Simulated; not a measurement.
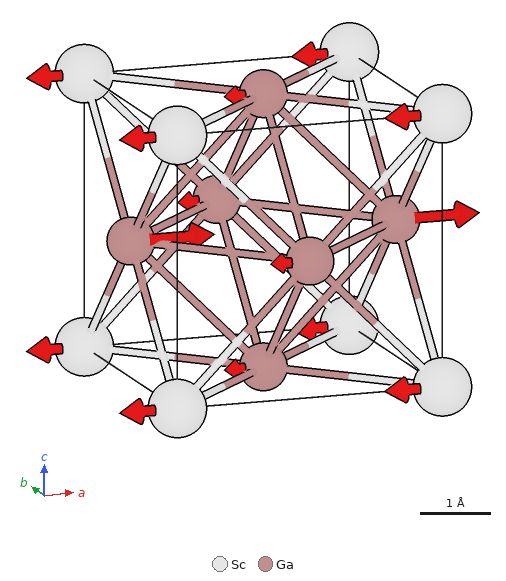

Normal modes of crystalline ScGa3, at the zone centre. The optical levels lie at 133 (×3), 135 (×3), 255 (×3) cm⁻¹. One mode is drawn. Displacements are drawn as red arrows; their common scale and sign are arbitrary. The picture is a ball-and-stick view of the cell of the calculation, seen slightly off an axis.

The calculation used an electronic-structure code, DFT PBEsol, scalar-relativistic, plane waves, PAW. Set-up: plane-wave cutoff 420 eV; k-point mesh 10 × 10 × 10; occupations fermi dirac; smearing width 0.15 eV; no spin polarisation.

The frequencies depend somewhat on the k-mesh and the smearing.

To which level does it belong?

Answer. The level at 133 cm⁻¹. This is the T₁u mode (triply degenerate; one member of the set is drawn), the lowest optical level, infrared-active by symmetry. All motion is along a; the kinetic energy is shared as Ga 86 %, Sc 14 %. In this calculation the crystal has no gap, so free carriers would screen its infrared response.

Cost: the PBEsol phonon run behind this took 3.5 min on one thread of Intel Xeon Platinum 8259CL (Skylake/Cascade Lake), with a peak memory of 1.8 GiB. The host was shared, and the program was a development build.
